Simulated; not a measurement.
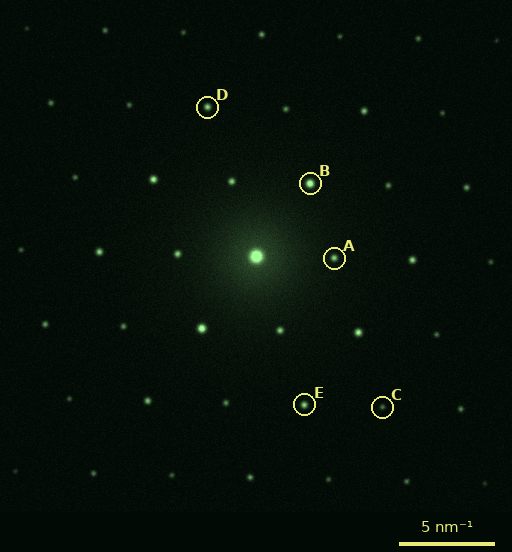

Kinematic zone-axis pattern, calculated for 100 keV electrons with B = 0.8 Å². The zone axis points towards the electron source and the pattern is seen from the source side.

NiO, space group Fm-3m (No. 225), a = 4.194 Å. Structure: the input geometry of an electronic-structure calculation (not necessarily at equilibrium).

```cif
data_structure
_symmetry_space_group_name_H-M 'Fm-3m'
_symmetry_Int_Tables_number 225
_cell_length_a 4.1939
_cell_length_b 4.1939
_cell_length_c 4.1939
_cell_angle_alpha 90.000
_cell_angle_beta 90.000
_cell_angle_gamma 90.000
_cell_volume 73.77
loop_
_atom_site_label
_atom_site_type_symbol
_atom_site_symmetry_multiplicity
_atom_site_Wyckoff_symbol
_atom_site_fract_x
_atom_site_fract_y
_atom_site_fract_z
_atom_site_occupancy
Ni1 Ni 4 a 0.00000 0.00000 0.00000 1
O1 O 4 b 0.50000 0.00000 0.00000 1
```

Spot A is indexed -1 1 1 and spot B 0 0 2.

Q: What are the indices of the remaining marked spots?

A: C = 3A − 2B = -3 3 -1 (d = 0.962 Å). D = −2A + 2B = 2 -2 2 (d = 1.211 Å). E = 2A − 2B = -2 2 -2 (d = 1.211 Å).

Q: Give [uvw].

A: The cross product of A and B is parallel to [110]; every spot obeys hu + kv + lw = 0.

Q: What are the spacings of A and B and the angle between them?

A: d(A) = 2.421 Å, d(B) = 2.097 Å, and the angle is 54.7°.

Run time: the calculation behind this (4 atoms in its input) took 8.9 s (wall time) on 2 threads (processor not recorded). The program was a development build.
